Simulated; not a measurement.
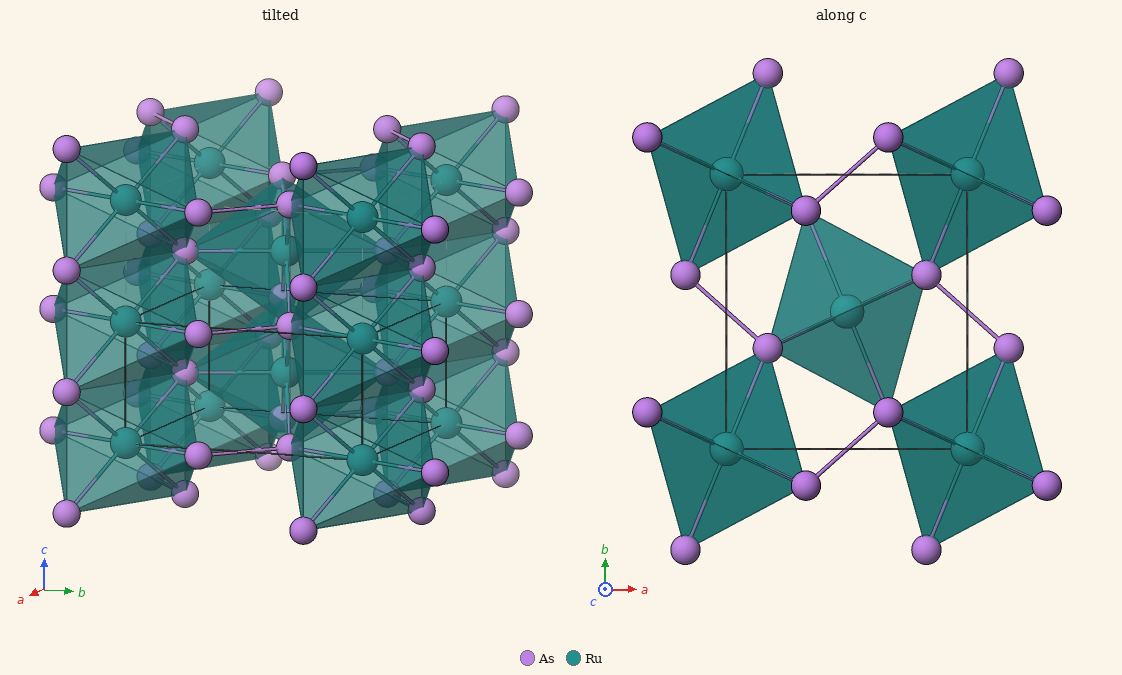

Drawn in the polyhedral manner and seen slightly off an axis and along the c axis. The simulation cell (solid box) is repeated to 1×1×2 cells. Some neighbours outside the box are added.

This input was run:
```yaml
crystal:
  lattice:
    - [5.4355954558, 0.0, 0.0]
    - [0.0, 6.2025268862, 0.0]
    - [0.0, 0.0, 3.000202815]
  atoms:
    - { symbol: As, position: [0.3291362501, 0.8667215778, 0.5] }
    - { symbol: As, position: [0.6708637499, 0.1332784222, 0.5] }
    - { symbol: As, position: [0.1708637499, 0.3667215778, 0.0] }
    - { symbol: As, position: [0.8291362501, 0.6332784222, 0.0] }
    - { symbol: Ru, position: [0.5, 0.5, 0.5] }
    - { symbol: Ru, position: [0.0, 0.0, 0.0] }
kpoints:
  mp_grid: { grid: [4, 2, 6] }
  band_path:
    path:
      - [0.0, 0.0, 0.0]
      - [0.5, 0.0, 0.0]
      - [0.5, 0.5, 0.0]
      - [0.0, 0.5, 0.0]
      - [0.0, 0.0, 0.5]
      - [0.5, 0.0, 0.5]
      - [0.5, 0.5, 0.5]
      - [0.0, 0.5, 0.5]
      - [0.0, 0.25, 0.25]
      - [-0.5, -0.5, 0.15625]
      - [0.0, 0.0, 0.247396]
    npoints: 1
hamiltonian:
  xc: hse06
scf:
  occupations: { method: fixed }
  n_extra_bands: 5
output:
  forces: true
  stress: true
  eigenvalues: true
  write_density: true
  write_potential: true
  elf: true
  volumetric_format: npy
```
Run as:
```sh
dft run input.yaml --threads 4 --pin off --max-ram 4608MiB --backend cpu --events-out ev --progress --plain --runs-dir out
```

Electronic-structure method: unnamed code, DFT, HSE06, plane waves, PAW. Parameters: an energy cutoff of 420 eV, a 4×2×6 k-point grid, no spin polarisation.

**Predict the gap.**

A semiconductor at this level, with a gap of 0.95 eV, indirect; the smallest direct gap is 1.53 eV.

**Would the cell expand or shrink if it could?**

The computed pressure is -3.3 GPa (stretched: it would shrink). The stress isn't hydrostatic: its largest component is 3.9 GPa in size.

Its origin is a structure listed in the Materials Project. Earlier steps of the study may have refined or changed the cell and positions. It was run through an electronic-structure code as a DFT input.

Timing: the HSE06 single point behind this (6 atoms in its input) took 60 s of wall time on 4 threads of Intel Xeon 6975P-C (Granite Rapids), with a peak memory of 2.3 GiB. The host was shared, and the program was a development build.
